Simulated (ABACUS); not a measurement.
**Run report: CsAu, band-structure run (part 2 of 2)**

CsAu (Pm-3m, 2 atoms in the cell); Kohn-Sham DFT of a periodic cell, PBEsol, PseudoDojo NC SR 0.5 PBE stringent, no spin polarisation (ABACUS 3.10.1); cutoff 1034.03 eV, fermi-dirac of 0.05 eV. The structure derives from an entry of the Crystallography Open Database. It belongs to a series of runs on one base structure; here: bands on the converged density.

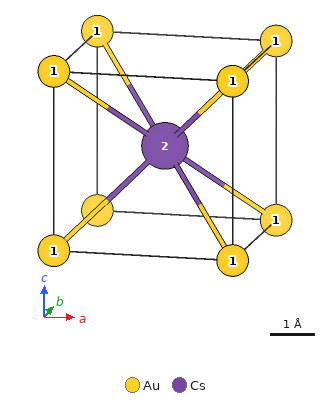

Figure 1. The structure as given in the input (ball-and-stick view of the cell of the calculation, seen slightly off an axis; atoms are numbered from 1 in the order of the input). An atom can appear more than once, as a periodic image.

The program's output, continued:
```
----------------------------------------------------------
 E_KohnSham     -342.6603022089      -4662.1325884434
 E_KS(sigma->0) -342.6603018684      -4662.1325838097
 E_Harris       -342.6603022089      -4662.1325884434
 E_band         -33.6010737697       -457.1660621867
 E_one_elec     -187.7795819206      -2554.8722821779
 E_Hartree      100.3306787900       1365.0689157516
 E_xc           -65.2708831904       -888.0559248815
 E_Ewald        -189.9405152068      -2584.2732878682
 E_entropy(-TS) -0.0000006811        -0.0000092675
 E_descf        0.0000000000         0.0000000000
 E_exx          0.0000000000         0.0000000000
 E_Fermi        0.5474433119         7.4483483733
----------------------------------------------------------

 charge density convergence is achieved
 final etot is -4662.1325884 eV
 EFERMI = 7.4483483733 eV

 STATE ENERGY(eV) AND OCCUPATIONS    NSPIN == 1
 1/16 kpoint (Cartesian) = 0.0000 0.0000 0.0000 (5743 pws)
       1       -96.5889      0.0322581
       2       -47.9832      0.0322581
       3       -47.9832      0.0322581
       4       -47.9832      0.0322581
       5       -14.3158      0.0322581
       6      -0.909430      0.0322581
       7      -0.909430      0.0322581
       8      -0.909430      0.0322581
       9        3.93741      0.0322581
      10        4.49873      0.0322581
      11        4.49873      0.0322581
      12        4.91736      0.0322581
      13        4.91736      0.0322581
      14        4.91736      0.0322581
      15        10.9945    5.09857e-33
      16        10.9945    5.09857e-33
      17        13.4680    1.67017e-54
      18        13.4680    1.67016e-54
      19        13.4680    1.67014e-54
      20        15.2613    4.42871e-70
      21        15.2613    4.42871e-70
      22        15.2613    4.42870e-70
      23        15.9702    3.07844e-76
      24        17.8909        0.00000

 2/16 kpoint (Cartesian) = 0.0000 0.011743 0.0000 (5795 pws)
       1       -96.5889      0.0322581
       2       -47.9832      0.0322581
       3       -47.9832      0.0322581
       4       -47.9832      0.0322581
       5       -14.3145      0.0322581
       6      -0.934972      0.0322581
       7      -0.908225      0.0322581
       8      -0.908225      0.0322581
       9        3.97509      0.0322581
      10        4.50111      0.0322581
      11        4.50972      0.0322581
      12        4.91772      0.0322581
      13        4.91772      0.0322581
      14        4.91813      0.0322581
      15        10.9921    5.34364e-33
      16        10.9940    5.14973e-33
      17        13.3271    2.79553e-53
      18        13.3691    1.20633e-53
      19        13.3691    1.20633e-53
      20        15.2572    4.80148e-70
      21        15.3528    7.10308e-71
      22        15.3528    7.10307e-71
      23        16.1527    8.00972e-78
      24        17.7844        0.00000

 3/16 kpoint (Cartesian) = 0.0000 0.023485 0.0000 (5827 pws)
       1       -96.5889      0.0322581
       2       -47.9833      0.0322581
       3       -47.9832      0.0322581
       4       -47.9832      0.0322581
       5       -14.3105      0.0322581
       6       -1.00737      0.0322581
       7      -0.904726      0.0322581
       8      -0.904726      0.0322581
       9        4.08472      0.0322581
      10        4.50805      0.0322581
      11        4.54160      0.0322581
      12        4.91881      0.0322581
      13        4.91881      0.0322581
      14        4.92035      0.0322581
      15        10.9529    1.17012e-32
      16        10.9925    5.30300e-33
      17        13.0493    7.23418e-51
      18        13.1253    1.58230e-51
      19        13.1253    1.58229e-51
      20        15.2455    6.06937e-70
      21        15.5785    7.78494e-73
      22        15.5785    7.78487e-73
      23        16.5799    1.55917e-81
      24        17.5231        0.00000

 4/16 kpoint (Cartesian) = 0.0000 0.035228 0.0000 (5823 pws)
       1       -96.5889      0.0322581
       2       -47.9833      0.0322581
       3       -47.9832      0.0322581
       4       -47.9832      0.0322581
       5       -14.3044      0.0322581
       6       -1.11545      0.0322581
       7      -0.899270      0.0322581
       8      -0.899270      0.0322581
       9        4.25702      0.0322581
      10        4.51891      0.0322581
      11        4.59162      0.0322581
      12        4.92067      0.0322581
      13        4.92067      0.0322581
      14        4.92383      0.0322581
      15        10.7885    3.13457e-31
      16        10.9902    5.55728e-33
      17        12.8198    7.12881e-49
      18        12.8198    7.12880e-49
      19        12.8777    2.23812e-49
      20        15.2273    8.74192e-70
      21        15.8669    2.43103e-75
      22        15.8669    2.43101e-75
      23        17.0761    7.63836e-86
      24        17.1997    6.45402e-87

 5/16 kpoint (Cartesian) = 0.0000 0.046970 0.0000 (5806 pws)
       1       -96.5889      0.0322581
       2       -47.9834      0.0322581
       3       -47.9832      0.0322581
       4       -47.9832      0.0322581
       5       -14.2966      0.0322581
       6       -1.24456      0.0322581
       7      -0.892385      0.0322581
       8      -0.892385      0.0322581
       9        4.47618      0.0322581
      10        4.53269      0.0322581
      11        4.65964      0.0322581
      12        4.92330      0.0322581
      13        4.92330      0.0322581
      14        4.92821      0.0322581
      15        10.4401    3.32983e-28
      16        10.9871    5.90775e-33
      17        12.5052    3.84774e-46
      18        12.5052    3.84774e-46
      19        12.9506    5.20413e-50
      20        15.2043    1.38426e-69
      21        16.1837    4.30430e-78
      22        16.1837    4.30424e-78
      23        16.8721    4.52073e-84
      24        17.5335        0.00000

 6/16 kpoint (Cartesian) = 0.0000 0.058713 0.0000 (5814 pws)
       1       -96.5889      0.0322581
       2       -47.9834      0.0322581
       3       -47.9832      0.0322581
       4       -47.9832      0.0322581
       5       -14.2879      0.0322581
       6       -1.37975      0.0322581
       7      -0.884739      0.0322581
       8      -0.884739      0.0322581
       9        4.54809      0.0322581
      10        4.66976      0.0322581
      11        4.80136      0.0322581
      12        4.92660      0.0322581
      13        4.92660      0.0322581
      14        4.93309      0.0322581
      15        9.96026    4.90326e-24
      16        10.9836    6.34095e-33
      17        12.2104    1.40047e-43
      18        12.2104    1.40046e-43
      19        13.2504    1.29489e-52
      20        15.1788    2.30367e-69
      21        16.5201    5.15550e-81
      22        16.5201    5.15537e-81
      23        16.5700    1.90225e-81
      24        17.8938        0.00000

[... levels at 10 further k points ...]

 --------------------------------------------
 !FINAL_ETOT_IS -4662.132588443445 eV
 --------------------------------------------

 Output bands in file: OUT.CsAu/BANDS_1.dat
```

Standard output:
```
ABACUS
v3.10.1

               Atomic-orbital Based Ab-initio Computation at UStc

 dft_functional readin is: pbesol
 dft_functional in pseudopot file is: PBE
 Please make sure this is what you need
 dft_functional readin is: pbesol
 dft_functional in pseudopot file is: PBE
 Please make sure this is what you need

%%%%%%%%%%%%%%%%%%%%%%%%%%%%%%%%%%%%%%%%%%%%%%%%%%%%%%%%%%%%%%%%%%%%%%%%%%%%%%%%%%%%%%%%%%%%%%%%%%%%%%%%%
 Warning: the number of valence electrons in pseudopotential > 11 for Au: [Xe] 4f14 5d10 6s1
 Warning: the number of valence electrons in pseudopotential > 1 for Cs: [Xe] 6s1
 Pseudopotentials with additional electrons can yield (more) accurate outcomes, but may be less efficient.
 If you're confident that your chosen pseudopotential is appropriate, you can safely ignore this warning.
%%%%%%%%%%%%%%%%%%%%%%%%%%%%%%%%%%%%%%%%%%%%%%%%%%%%%%%%%%%%%%%%%%%%%%%%%%%%%%%%%%%%%%%%%%%%%%%%%%%%%%%%%

 UNIFORM GRID DIM        : 45 * 45 * 45
 UNIFORM GRID DIM(BIG)   : 45 * 45 * 45
 ---------------------------------------------------------
 ---------------------------------------------------------
 SPIN    KPOINTS         PROCESSORS  THREADS
 1       62              4           4
 ---------------------------------------------------------
 Use plane wave basis
 ---------------------------------------------------------
 ELEMENT NATOM       XC
 Au      1
 Cs      1
 ---------------------------------------------------------
 Initial plane wave basis and FFT box
 ---------------------------------------------------------
 -------------------------------------------
 NONSELF-CONSISTENT :
 -------------------------------------------
 START CHARGE      : file
 ITER       ETOT/eV          EDIFF/eV         DRHO     TIME/s
 DA1     -4.66213259e+03   0.00000000e+00   0.0000e+00   8.75
```

This output came from the following input.

Input file:
```
INPUT_PARAMETERS
suffix              CsAu
calculation         nscf
basis_type          pw
pseudo_dir          ./
symmetry            -1
dft_functional      pbesol
ecutwfc             76.0
pseudo_rcut         7
nspin               1
nbands              24
ks_solver           dav
smearing_method     fd
smearing_sigma      0.00367493
scf_thr             1e-08
scf_nmax            100
mixing_type         broyden
mixing_beta         0.7
init_chg            file
pw_diag_thr         1e-07
out_band            1
kpar                4
```

File STRU:
```
ATOMIC_SPECIES
Au 196.9666 Au.upf
Cs 132.9055 Cs.upf

LATTICE_CONSTANT
1.8897261246

LATTICE_VECTORS
4.2580000000 0.0000000000 0.0000000000
0.0000000000 4.2580000000 0.0000000000
0.0000000000 0.0000000000 4.2580000000

ATOMIC_POSITIONS
Direct

Au
0.0
1
0.0000000000 0.0000000000 0.0000000000 1 1 1

Cs
0.0
1
0.5000000000 0.5000000000 0.5000000000 1 1 1
```

File KPT:
```
K_POINTS
8
Line
0.00000000 0.00000000 0.00000000 10 // G
0.00000000 0.50000000 0.00000000 10 // X
0.50000000 0.50000000 0.00000000 10 // M
0.00000000 0.00000000 0.00000000 10 // G
0.50000000 0.50000000 0.50000000 10 // R
0.00000000 0.50000000 0.00000000 1 // X
0.50000000 0.50000000 0.00000000 10 // M
0.50000000 0.50000000 0.50000000 1 // R
```

Launch command:
```bash
OMP_NUM_THREADS=1 mpirun -np 4 abacus > log
```

Results in brief:

- outcome: converged
- space group (tolerance 0.01 Å): Pm-3m (221)
- electrons treated: 28
- gap on the band path: 0.90 eV
- hardware: 4 threads of Intel Xeon (Granite Rapids), 32 GiB of memory available, shared host
- wall time: 9.3 s (CPU time 37 s)
- peak memory: 0.56 GiB

Notes:

Spin–orbit coupling is left out, which matters for Au.
